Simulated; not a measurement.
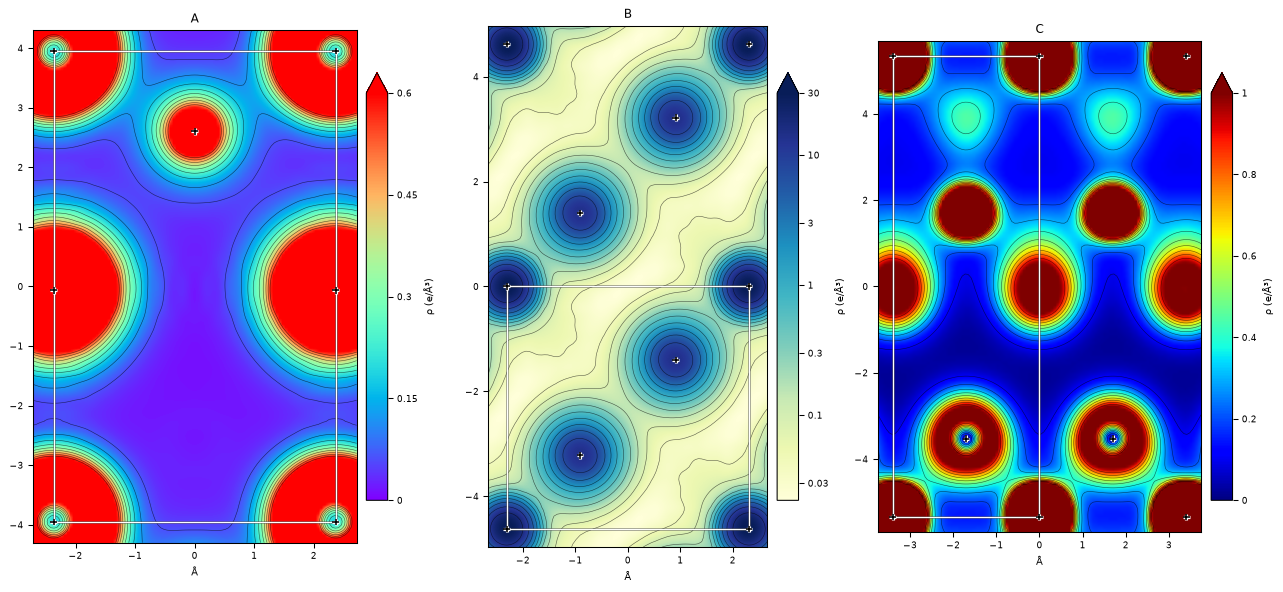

The valence pseudo-density of 3 systems, each on a plane through atoms (crosses mark nuclei in the plane).

The calculation used DFT, PBE, plane waves, PAW.

System 1: TiS$_{3}$, the (101) plane of the conventional cell. Space group P2₁/m; started from the measured structure prototype, which need not be the ambient phase; computed without spin polarisation.

```
CELL_PARAMETERS angstrom
4.99645 0.00000 0.00818
0.00000 3.40308 0.00000
-1.15658 0.00000 8.74034
ATOMIC_POSITIONS crystal
Ti 0.28453 0.25000 0.15238
Ti 0.71547 0.75000 0.84762
S 0.47066 0.25000 0.67798
S 0.52934 0.75000 0.32202
S 0.76186 0.25000 0.05008
S 0.23814 0.75000 0.94992
S 0.87726 0.25000 0.67468
S 0.12274 0.75000 0.32532
```

System 2: MgF$_{2}$, the (001) plane of the conventional cell. Space group P4₂/mnm; started from the measured structure prototype, which need not be the ambient phase; computed pressure about 5 GPa in this cell.

```yaml
crystal:
  lattice:
    - [4.62202, 0.00000, 0.00000]
    - [0.00000, 4.62202, 0.00000]
    - [0.00000, 0.00000, 3.04611]
  atoms:
    - { symbol: Mg, position: [0.00000, 0.00000, 0.00000] }
    - { symbol: Mg, position: [0.50000, 0.50000, 0.50000] }
    - { symbol: F, position: [0.30295, 0.30295, 0.00000] }
    - { symbol: F, position: [0.19705, 0.80295, 0.50000] }
    - { symbol: F, position: [0.69705, 0.69705, 0.00000] }
    - { symbol: F, position: [0.80295, 0.19705, 0.50000] }
```

System 3: BaHI, the (100) plane of the conventional cell. Space group P4/nmm; started from the measured structure prototype, which need not be the ambient phase.

```
Ba H I
1.0
     4.73664    0.00000    0.00000
     0.00000    4.73664    0.00000
     0.00000    0.00000    7.89948
Ba H I
2 2 2
Direct
  0.00000 0.50000 0.17019
  0.50000 0.00000 0.82981
  0.00000 0.00000 0.00000
  0.50000 0.50000 0.00000
  0.00000 0.50000 0.66198
  0.50000 0.00000 0.33802
```

**Which map belongs to which system?**

Panel A is system 3, BaHI: the plane holds Ba, H and I. Ba–H (2.72 Å): the density is about 0.21 e/Å³ at the midpoint. Panel B is system 2, MgF$_{2}$: the plane holds Mg and F. Mg–F (1.98 Å): ρ at the midpoint is about 0.36 e/Å³. Panel C is system 1, TiS$_{3}$: the plane holds Ti and S.

Wall-clock times: PBE band structure (2 runs, 6 to 8 atoms), 3 to 12 s each; PBE relaxation (6 atoms), 28 s. They ran on 2 threads of AMD EPYC 7R13 (Zen 3). Launch command: `dft run input.yaml --threads 2 --pin off --max-ram 20275MiB --backend cpu --events-out ev --progress --plain --runs-dir out`. The times give a sense of scale, and aren't a controlled comparison. The hosts were shared, so the times are rough. The program was a development build.
